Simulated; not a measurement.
System: MoS₂, space group R3m (No. 160), 3 atoms in the primitive cell. The cell is scaled at fixed shape and fractional positions. At 17.73 Å³/atom, a = 3.160 Å, c = 18.450 Å (hexagonal axes). Level of theory: PBEsol, all-electron LAPW, no spin polarisation, no spin-orbit coupling, 10×10×10 k mesh, Fermi-Dirac smearing of 0.05 eV.

At 0.4 GPa the lowest conduction levels at the points plotted lie 1.52 eV (F), 1.56 eV (L), 2.01 eV (Γ) and 0.91 eV (the mesh minimum) above the valence top at Z.

Question: How does each level move from −7.7 GPa to 11.4 GPa?

Answer: F rises by 0.16 eV, L rises by 0.17 eV, Γ rises by 0.13 eV and the mesh minimum falls by 0.11 eV. Straight lines through the points have slopes of +8 at F, +9 at L, +7 at Γ and −6 at the mesh minimum (meV per GPa).

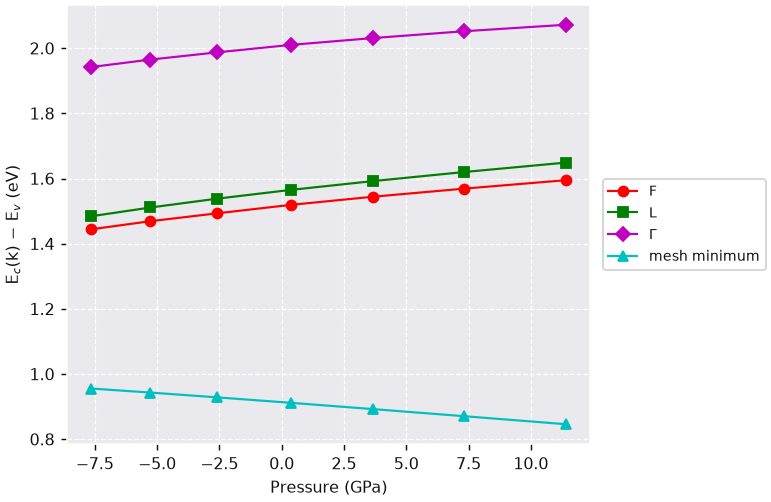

Lowest conduction level at each named k point, counted from the valence-band top at Z, and the lowest one over the whole k mesh (the mesh minimum, which lies off these points). In reduced coordinates of the cell that was run, F is (0.5, 0.5, 0), L is (0.5, 0, 0) and Z is (0.5, 0.5, 0.5).

```
pressure  F (eV)  L (eV)  Γ (eV)  mesh minimum (eV)  volume (Å³/atom)
−7.7 GPa    1.44    1.48    1.94               0.96             18.79
−5.3 GPa    1.47    1.51    1.97               0.94             18.44
−2.6 GPa    1.49    1.54    1.99               0.93             18.08
 0.4 GPa    1.52    1.56    2.01               0.91             17.73
 3.7 GPa    1.54    1.59    2.03               0.89             17.37
 7.3 GPa    1.57    1.62    2.05               0.87             17.02
11.4 GPa    1.59    1.65    2.07               0.85             16.66
```

Spin-orbit coupling is left out, which matters for Mo. LDA, GGA and most meta-GGA functionals understate gaps.

Run times: 7 timed runs behind this (PBEsol single point; inputs of 3 atoms) took 41 to 55 s of wall time each (median 50 s), on 2 threads of AMD EPYC 7R43 (Zen 3). Launch command: `dft run input.yaml --threads 2 --pin off --max-ram 8192MiB --backend cpu --events-out ev --progress --plain --runs-dir out`. The hosts were shared, and the program was a development build.
